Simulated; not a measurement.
## Single-point calculation of In15ReSe16 (part 2 of 2)

In15ReSe16 (defect cell, 32 atoms in the cell); DFT PBE, scalar-relativistic, plane waves, PAW, spin-polarised; cutoff 420 eV, 3×3×1 k-mesh, Gaussian smearing of 0.05 eV, collinear spins. The structure derives from an entry of the Crystallography Open Database.

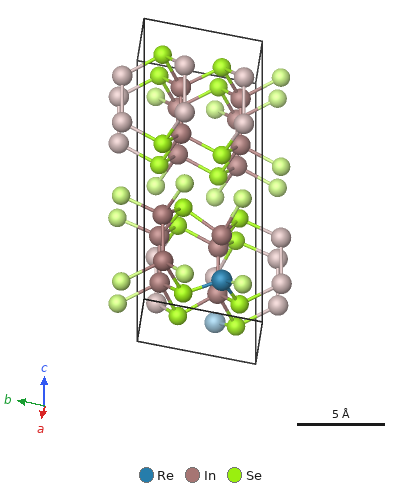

Fig. 1: The input geometry (ball-and-stick view of the cell of the calculation, seen at an oblique angle; neighbours outside the cell are drawn fainter). An atom can appear more than once, as a periodic image.

Log, continued:
```
  k-point 0 ↑: bands = ["-72.8844", "-40.8512", "-40.8505", "-40.8498", "-40.8496", "-40.8489", "-40.8487", "-40.8119", "-40.8107", "-40.8085", "-40.8009", "-40.7994", "-40.7993", "-40.7857", "-40.7841", "-40.7841", "-40.5152", "-40.5151", "-40.5133", "-40.5132", "-40.5129", "-40.5128", "-40.4907", "-40.4886", "-40.4885", "-40.4884", "-40.4884", "-40.4882", "-40.4864", "-40.4864", "-40.4863", "-40.4859", "-40.4849", "-40.4848", "-40.4825", "-40.4825", "-40.4798", "-40.4777", "-40.4772", "-40.4603",
      "-40.4600", "-40.4579", "-40.4576", "-40.4562", "-40.4559", "-40.4539", "-40.4539", "-40.4523", "-40.4522", "-40.4496", "-40.4471", "-40.4454", "-40.4411", "-40.4193", "-40.4193", "-40.4075", "-40.4074", "-40.4067", "-40.3865", "-40.3863", "-40.3777", "-40.3478", "-40.3477", "-40.3297", "-40.3296", "-40.3225", "-40.3118", "-40.3112", "-40.3095", "-40.3090", "-40.3071", "-40.3066", "-40.2865", "-40.2840", "-40.2814", "-40.2760", "-40.2735", "-40.2709", "-40.2696", "-40.2670",
      "-40.2643", "-35.0067", "-35.0058", "-34.7039", "-7.9568", "-7.9565", "-7.9487", "-7.8548", "-7.8545", "-7.8508", "-7.8445", "-7.8061", "-7.7936", "-7.7879", "-7.7875", "-7.7266", "-7.7265", "-7.7123", "-7.6979", "-7.6716", "-7.6714", "-7.6589", "-7.6584", "-7.6581", "-7.6433", "-7.6429", "-7.6129", "-7.6128", "-7.6061", "-7.6061", "-7.5968", "-7.5843", "-7.5842", "-7.5726", "-7.5725", "-7.5215", "-7.5213", "-7.5149", "-7.5100", "-7.5096",
      "-7.5095", "-7.5092", "-7.5091", "-7.5024", "-7.4723", "-7.4722", "-7.4633", "-7.4570", "-7.4425", "-7.4422", "-7.4155", "-7.4153", "-7.4105", "-7.4103", "-7.4028", "-7.4022", "-7.4018", "-7.3970", "-7.3967", "-7.3766", "-7.3754", "-7.3499", "-7.3147", "-7.2939", "-7.2936", "-7.2584", "-7.2542", "-7.2540", "-7.2538", "-7.2345", "-7.2342", "-7.2157", "-7.2033", "-7.2031", "-7.1175", "-7.1173", "-7.1164", "-7.0910", "-7.0908", "-6.5418",
      "-6.3380", "-6.2293", "-6.0087", "-5.7342", "-5.7333", "-5.2894", "-5.2711", "-5.2707", "-5.2227", "-5.2016", "-5.2008", "-5.1724", "-5.0373", "-5.0332", "-5.0315", "0.6039", "0.6043", "0.6134", "0.7515", "0.7517", "0.7558", "0.9441", "1.3358", "1.3389", "1.3392", "1.3980", "1.5178", "1.5180", "1.8366", "2.7741", "3.2262", "3.2276", "3.4548", "3.4628", "3.4630", "3.5367", "3.9741", "3.9755", "4.1092", "4.1767",
      "4.2502", "4.2516", "4.4814", "4.5621", "4.5626", "4.5869", "4.5876", "4.6540", "4.7385", "4.7586", "4.7586", "4.8428", "4.9171", "4.9437", "4.9440", "4.9911", "4.9926", "5.1012", "5.1320", "5.1328", "5.1936", "5.4888", "5.4896", "5.6265", "5.6322", "5.6323", "5.6988", "5.6990", "5.8982", "5.8987", "6.5263", "6.7048", "6.7058", "7.3209", "7.7900", "7.7914", "7.8560", "8.2143", "8.2145", "8.2933",
      "8.4376", "8.4906", "8.4911", "8.6800", "8.9226"]
  k-point 1 ↑: bands = ["-72.8844", "-40.8512", "-40.8505", "-40.8498", "-40.8495", "-40.8489", "-40.8487", "-40.8119", "-40.8107", "-40.8085", "-40.8009", "-40.7994", "-40.7993", "-40.7857", "-40.7841", "-40.7841", "-40.5152", "-40.5151", "-40.5133", "-40.5132", "-40.5129", "-40.5128", "-40.4907", "-40.4886", "-40.4885", "-40.4884", "-40.4884", "-40.4882", "-40.4864", "-40.4864", "-40.4863", "-40.4859", "-40.4849", "-40.4848", "-40.4825", "-40.4825", "-40.4798", "-40.4777", "-40.4772", "-40.4603",
      "-40.4600", "-40.4579", "-40.4576", "-40.4562", "-40.4559", "-40.4539", "-40.4539", "-40.4523", "-40.4522", "-40.4496", "-40.4471", "-40.4454", "-40.4411", "-40.4193", "-40.4193", "-40.4075", "-40.4074", "-40.4067", "-40.3865", "-40.3863", "-40.3777", "-40.3478", "-40.3477", "-40.3297", "-40.3296", "-40.3225", "-40.3118", "-40.3112", "-40.3095", "-40.3090", "-40.3071", "-40.3066", "-40.2865", "-40.2840", "-40.2814", "-40.2760", "-40.2735", "-40.2709", "-40.2696", "-40.2670",
      "-40.2643", "-35.0067", "-35.0058", "-34.7039", "-7.9460", "-7.9403", "-7.9089", "-7.8508", "-7.8475", "-7.8419", "-7.8015", "-7.7962", "-7.7885", "-7.7880", "-7.7848", "-7.7388", "-7.7184", "-7.7154", "-7.7011", "-7.6880", "-7.6745", "-7.6744", "-7.6718", "-7.6636", "-7.6561", "-7.6440", "-7.6434", "-7.6050", "-7.6020", "-7.5997", "-7.5956", "-7.5857", "-7.5790", "-7.5688", "-7.5588", "-7.5539", "-7.5364", "-7.5354", "-7.5256", "-7.5232",
      "-7.5227", "-7.5226", "-7.5161", "-7.5090", "-7.4718", "-7.4657", "-7.4632", "-7.4530", "-7.4467", "-7.4402", "-7.4391", "-7.4308", "-7.4226", "-7.4160", "-7.4144", "-7.4092", "-7.4075", "-7.3984", "-7.3961", "-7.3901", "-7.3652", "-7.3170", "-7.3058", "-7.2954", "-7.2838", "-7.2759", "-7.2675", "-7.2622", "-7.2532", "-7.2450", "-7.2370", "-7.2298", "-7.2075", "-7.1560", "-7.1222", "-7.1179", "-7.1136", "-7.1021", "-7.0933", "-6.3224",
      "-6.0923", "-5.9918", "-5.9036", "-5.7828", "-5.7354", "-5.5693", "-5.4889", "-5.3345", "-5.2888", "-5.2750", "-5.2471", "-5.2058", "-5.1891", "-5.0397", "-5.0329", "0.7481", "0.7558", "0.8720", "0.8902", "0.9022", "0.9608", "1.0249", "1.5198", "1.5589", "1.5947", "1.7196", "1.8257", "1.9752", "2.1730", "2.8597", "3.0293", "3.1534", "3.1888", "3.3321", "3.4741", "3.4978", "3.6103", "3.6600", "3.8143", "3.8278",
      "3.8925", "3.9990", "4.0320", "4.1061", "4.1528", "4.2058", "4.3344", "4.3817", "4.4317", "4.4971", "4.5302", "4.5929", "4.7916", "4.8644", "4.8793", "4.9666", "5.0303", "5.1048", "5.1539", "5.2024", "5.2670", "5.2745", "5.3305", "5.4205", "5.4329", "5.5935", "5.6414", "5.7212", "5.8196", "5.9165", "6.4147", "6.7502", "6.8712", "7.2147", "7.9251", "8.1315", "8.5324", "8.5984", "8.6647", "8.8296",
      "8.8854", "8.9226", "8.9362", "9.0025", "9.1326"]
  k-point 2 ↑: bands = ["-72.8844", "-40.8512", "-40.8505", "-40.8498", "-40.8496", "-40.8489", "-40.8487", "-40.8119", "-40.8107", "-40.8085", "-40.8009", "-40.7994", "-40.7993", "-40.7857", "-40.7841", "-40.7841", "-40.5152", "-40.5151", "-40.5133", "-40.5132", "-40.5129", "-40.5128", "-40.4907", "-40.4886", "-40.4885", "-40.4884", "-40.4884", "-40.4882", "-40.4864", "-40.4864", "-40.4863", "-40.4859", "-40.4849", "-40.4848", "-40.4825", "-40.4825", "-40.4798", "-40.4777", "-40.4772", "-40.4603",
      "-40.4600", "-40.4579", "-40.4576", "-40.4562", "-40.4559", "-40.4539", "-40.4539", "-40.4523", "-40.4522", "-40.4496", "-40.4471", "-40.4454", "-40.4411", "-40.4193", "-40.4193", "-40.4075", "-40.4074", "-40.4067", "-40.3865", "-40.3863", "-40.3777", "-40.3478", "-40.3477", "-40.3297", "-40.3296", "-40.3225", "-40.3118", "-40.3112", "-40.3095", "-40.3090", "-40.3071", "-40.3066", "-40.2865", "-40.2840", "-40.2814", "-40.2760", "-40.2735", "-40.2709", "-40.2696", "-40.2670",
      "-40.2643", "-35.0067", "-35.0058", "-34.7039", "-7.9462", "-7.9401", "-7.9089", "-7.8508", "-7.8477", "-7.8417", "-7.8016", "-7.7962", "-7.7884", "-7.7880", "-7.7849", "-7.7388", "-7.7183", "-7.7155", "-7.7011", "-7.6879", "-7.6746", "-7.6743", "-7.6717", "-7.6638", "-7.6558", "-7.6439", "-7.6436", "-7.6050", "-7.6019", "-7.5998", "-7.5956", "-7.5856", "-7.5789", "-7.5689", "-7.5589", "-7.5541", "-7.5364", "-7.5354", "-7.5254", "-7.5236",
      "-7.5227", "-7.5226", "-7.5159", "-7.5088", "-7.4721", "-7.4657", "-7.4634", "-7.4529", "-7.4466", "-7.4399", "-7.4389", "-7.4312", "-7.4230", "-7.4163", "-7.4144", "-7.4090", "-7.4077", "-7.3981", "-7.3959", "-7.3900", "-7.3652", "-7.3170", "-7.3058", "-7.2951", "-7.2841", "-7.2761", "-7.2674", "-7.2621", "-7.2530", "-7.2454", "-7.2367", "-7.2299", "-7.2074", "-7.1560", "-7.1223", "-7.1180", "-7.1135", "-7.1022", "-7.0932", "-6.3224",
      "-6.0923", "-5.9918", "-5.9040", "-5.7827", "-5.7351", "-5.5694", "-5.4889", "-5.3347", "-5.2888", "-5.2752", "-5.2464", "-5.2064", "-5.1890", "-5.0380", "-5.0344", "0.7482", "0.7556", "0.8722", "0.8897", "0.9020", "0.9604", "1.0255", "1.5196", "1.5589", "1.5943", "1.7191", "1.8258", "1.9754", "2.1732", "2.8596", "3.0310", "3.1540", "3.1866", "3.3331", "3.4738", "3.4985", "3.6109", "3.6600", "3.8143", "3.8282",
      "3.8932", "3.9996", "4.0319", "4.1064", "4.1533", "4.2051", "4.3336", "4.3819", "4.4317", "4.4965", "4.5301", "4.5930", "4.7914", "4.8653", "4.8788", "4.9665", "5.0303", "5.1042", "5.1536", "5.2007", "5.2679", "5.2741", "5.3307", "5.4208", "5.4329", "5.5935", "5.6409", "5.7207", "5.8197", "5.9168", "6.4153", "6.7507", "6.8710", "7.2137", "7.9268", "8.1320", "8.5325", "8.5975", "8.6636", "8.8298",
      "8.8869", "8.9222", "8.9352", "9.0027", "9.1306"]
  k-point 4 ↓: bands = ["-72.4010", "-40.8483", "-40.8470", "-40.8465", "-40.8452", "-40.8438", "-40.8436", "-40.8061", "-40.8048", "-40.8030", "-40.7974", "-40.7958", "-40.7957", "-40.7809", "-40.7793", "-40.7793", "-40.5150", "-40.5149", "-40.5132", "-40.5131", "-40.5127", "-40.5126", "-40.4906", "-40.4885", "-40.4883", "-40.4881", "-40.4881", "-40.4880", "-40.4862", "-40.4860", "-40.4859", "-40.4858", "-40.4845", "-40.4843", "-40.4823", "-40.4823", "-40.4797", "-40.4775", "-40.4771", "-40.4600",
      "-40.4598", "-40.4577", "-40.4574", "-40.4560", "-40.4557", "-40.4536", "-40.4536", "-40.4522", "-40.4521", "-40.4494", "-40.4469", "-40.4452", "-40.4410", "-40.4190", "-40.4190", "-40.4080", "-40.4079", "-40.4065", "-40.3865", "-40.3863", "-40.3774", "-40.3475", "-40.3474", "-40.3269", "-40.3268", "-40.3189", "-40.3108", "-40.3101", "-40.3086", "-40.3079", "-40.3062", "-40.3055", "-40.2848", "-40.2823", "-40.2797", "-40.2747", "-40.2722", "-40.2696", "-40.2680", "-40.2654",
      "-40.2628", "-34.3514", "-34.3505", "-34.1186", "-7.9459", "-7.9396", "-7.9085", "-7.8504", "-7.8473", "-7.8413", "-7.8012", "-7.7955", "-7.7881", "-7.7878", "-7.7794", "-7.7384", "-7.7102", "-7.7088", "-7.6950", "-7.6834", "-7.6744", "-7.6739", "-7.6713", "-7.6637", "-7.6555", "-7.6370", "-7.6356", "-7.5995", "-7.5952", "-7.5919", "-7.5914", "-7.5853", "-7.5786", "-7.5686", "-7.5587", "-7.5485", "-7.5359", "-7.5353", "-7.5251", "-7.5233",
      "-7.5223", "-7.5157", "-7.5155", "-7.5034", "-7.4666", "-7.4651", "-7.4630", "-7.4463", "-7.4456", "-7.4386", "-7.4355", "-7.4261", "-7.4162", "-7.4157", "-7.4142", "-7.4075", "-7.4008", "-7.3979", "-7.3935", "-7.3823", "-7.3639", "-7.3166", "-7.3004", "-7.2915", "-7.2802", "-7.2700", "-7.2671", "-7.2580", "-7.2477", "-7.2452", "-7.2364", "-7.2268", "-7.2051", "-7.1514", "-7.1214", "-7.1172", "-7.1121", "-7.0975", "-7.0877", "-6.2834",
      "-6.0863", "-5.9872", "-5.8647", "-5.7750", "-5.6982", "-5.5668", "-5.4867", "-5.3289", "-5.2827", "-5.2742", "-5.2442", "-5.2050", "-5.1869", "-5.0302", "-5.0260", "0.7553", "0.7608", "0.8877", "0.9198", "0.9207", "0.9856", "1.0511", "1.5459", "1.5698", "1.6265", "1.7492", "1.8654", "2.0190", "2.2612", "2.8813", "3.1723", "3.2291", "3.3256", "3.4202", "3.5357", "3.5395", "3.7264", "3.7385", "3.8580", "3.8927",
      "3.9263", "4.0127", "4.0555", "4.1376", "4.1730", "4.2225", "4.3817", "4.3969", "4.4570", "4.5043", "4.5524", "4.6093", "4.7979", "4.9090", "4.9259", "4.9803", "5.0763", "5.1194", "5.1702", "5.2233", "5.2819", "5.2907", "5.3355", "5.4376", "5.5545", "5.6488", "5.6856", "5.7570", "5.8291", "5.9525", "6.5060", "7.1577", "7.4352", "7.6205", "8.3508", "8.3571", "8.5667", "8.6204", "8.6866", "8.8499",
      "8.9055", "8.9301", "8.9574", "9.0262", "9.1453"]
--- Löwdin populations: 32 sites ---
  site symbol       q [e]    m [muB]
     0     Re     14.5809     1.2265
     1     In     12.8353     0.0681
     2     In     12.8352     0.0682
     3     In     12.8353     0.0682
     4     In     12.7626     0.0011
     5     In     12.7627     0.0011
     6     In     12.7626     0.0011
     7     In     12.7600     0.0030
     8     In     12.8701     0.0212
     9     In     12.7555     0.0017
    10     In     12.7556     0.0017
    11     In     12.7556     0.0017
    12     In     12.7642     0.0011
    13     In     12.7642     0.0011
    14     In     12.7642     0.0011
    15     In     12.7599     0.0010
    16     Se     16.1708     0.0006
    17     Se     16.1783     0.0018
    18     Se     16.1775     0.0018
    19     Se     16.1779     0.0018
    20     Se     16.0960     0.0575
    21     Se     16.0955     0.0578
    22     Se     16.0957     0.0574
    23     Se     16.1848    -0.0040
    24     Se     16.2017     0.0016
    25     Se     16.1882     0.0003
    26     Se     16.1886     0.0003
    27     Se     16.1885     0.0003
    28     Se     16.1930     0.0135
    29     Se     16.1926     0.0135
    30     Se     16.1935     0.0135
    31     Se     16.1847     0.0177
  spilling = 0.002079 (of n_electrons = 466.000000)
--- Band densities, each state counted as filled ---
  window                                       electrons  max residual (eV)  cut levels
  e_range: [-0.25, 0.25]             1.000000 + 2.111111             2.6e-6           0
  e_range: [-1.2, 0]                 4.111111 + 2.333333             3.1e-6           0
  e_range: [0, 1.2]                  2.666667 + 4.222222             3.3e-6           0
```

Summary:

```json
{"quantity": "outcome", "value": "converged"}
{"quantity": "electrons treated", "value": "466"}
{"quantity": "free energy", "value": "−182353.6897 eV"}
{"quantity": "Fermi energy", "value": "7.282 eV"}
{"quantity": "gap on the k-point mesh", "value": "none (metallic)"}
{"quantity": "net moment of the cell", "value": "1.77 μB"}
{"quantity": "integrated absolute moment", "value": "1.85 μB"}
{"quantity": "largest force (length of the vector)", "value": "0.033 eV/Å"}
{"quantity": "hardware", "value": "4 threads of Intel Xeon (Granite Rapids), 32 GiB of memory available, shared host"}
{"quantity": "wall time", "value": "1.7 min (CPU time 6.7 min)"}
{"quantity": "peak memory", "value": "5.8 GiB"}
```

Notes:

Notes on the run: the state was not tested for a lower one. Spin–orbit coupling is left out, which matters for Re.
